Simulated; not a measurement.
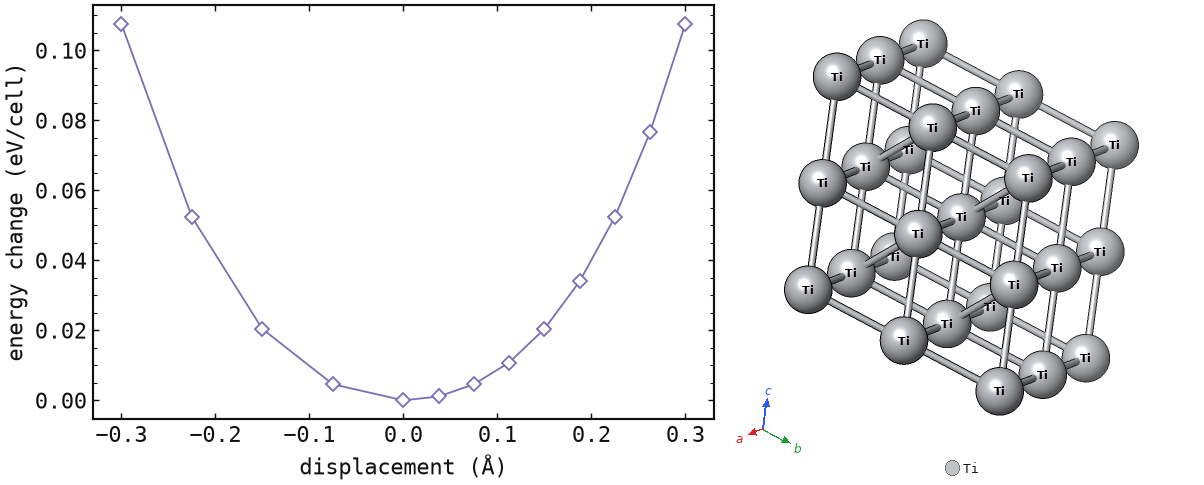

Plotted: energy change against displacement for Ti, space group Im-3m (No. 229). The cell is drawn beside the plot.

The given structure:
```
CELL_PARAMETERS angstrom
3.28200 3.28200 -3.28200
3.28200 -3.28200 3.28200
-3.28200 -3.28200 -3.28200
ATOMIC_POSITIONS crystal
Ti 0.00000 0.00000 0.50000
Ti 0.50000 0.00000 0.50000
Ti 0.00000 0.50000 0.50000
Ti 0.50000 0.50000 0.50000
Ti 0.00000 0.00000 0.00000
Ti 0.50000 0.00000 0.00000
Ti 0.00000 0.50000 0.00000
Ti 0.50000 0.50000 0.00000
```

Calculation: one atom of a crystal moved along a line, all else fixed, by plane-wave density functional theory with PAW datasets, free energies less that of the undisturbed cell; scalar-relativistic. Level: PBEsol, no spin polarisation.

| setting | value |
| --- | --- |
| wave cutoff | 420 eV |
| k mesh | 10×10×10 |
| occupations | Gaussian |
| smearing width | 0.15 eV |
| k shift | (0, 0, 0) (mesh steps) |
| start | as given |
| moved atom | 1 |
| direction | (0.5774, 0.5774, 0.5774) (Cartesian unit vector) |

The points at displacement −0.225, −0.075, 0.15 and 0.3 follow from computed ones by symmetry.

> Does the undistorted structure sit at the bottom of the curve?

Yes: the energy rises on both sides of the starting structure, which is therefore a minimum along this path.

> What does the calculation give for the harmonic force constant k (E = k x²/2 near the start)?

1.58 eV/Å².

Caveats: reference crystal is not relaxed.

Time and hardware: 9 of the runs behind this (PBEsol single point; inputs of 8 atoms) needed 14 to 46 s of wall time each (median 43 s), on 2 threads of Intel Xeon Platinum 8259CL (Skylake/Cascade Lake). Launch command: `dft run input.yaml --threads 2 --pin off --max-ram 5120MiB --backend cpu --events-out ev --progress --plain --runs-dir out`. The hosts were shared, so the times are rough. The program was a development build.
